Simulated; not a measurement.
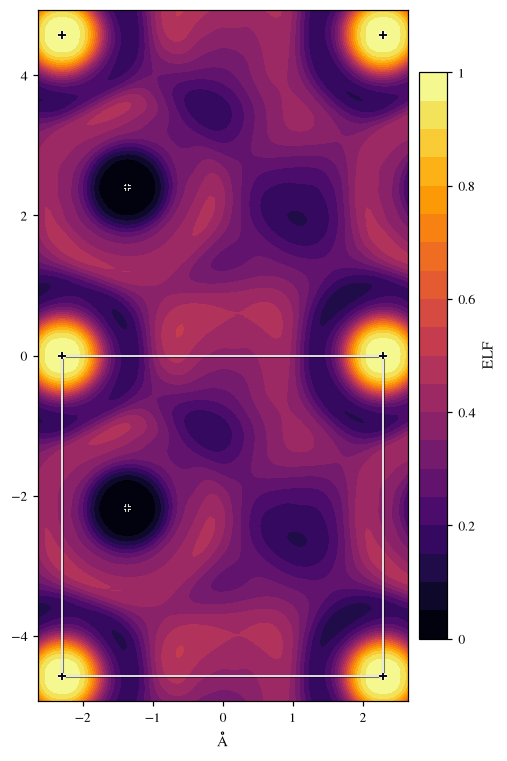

The electron localisation function on a plane through atoms (crosses mark nuclei in the plane).

These are results of an electronic-structure code, DFT r2SCAN, scalar-relativistic, plane waves, PAW, not measurements.

Candidates:
A. BiSe$_{2}$ (slab), a = 4.16 Å, b = 4.16 Å, c = 25.06 Å, α = 90.00°, β = 90.00°, γ = 120.00°. 
B. CoGe, a = 4.58 Å, b = 4.58 Å, c = 4.58 Å, α = 90.00°, β = 90.00°, γ = 90.00°. Space group P2₁3; a structure from a database of computed crystals, not necessarily the ambient phase; the program warned that a starting moment wasn't kept; spin-polarised, but the moments vanished.

> Which candidate gave the map?

Candidate B: CoGe on the (100) plane of the conventional cell, which holds Co and Ge. Co–Ge (2.37 Å): the ELF is about 0.40 at the midpoint. Co–Ge (2.58 Å): the ELF is about 0.40 at the midpoint.

Timing: of two timed runs behind this, the shorter took 6.3 min of wall time and the longer 8.5 min, on 1 to 2 threads of Intel Xeon Platinum 8259CL (Skylake/Cascade Lake) or Intel Xeon Platinum 8375C (Ice Lake). Shared hosts; development build.
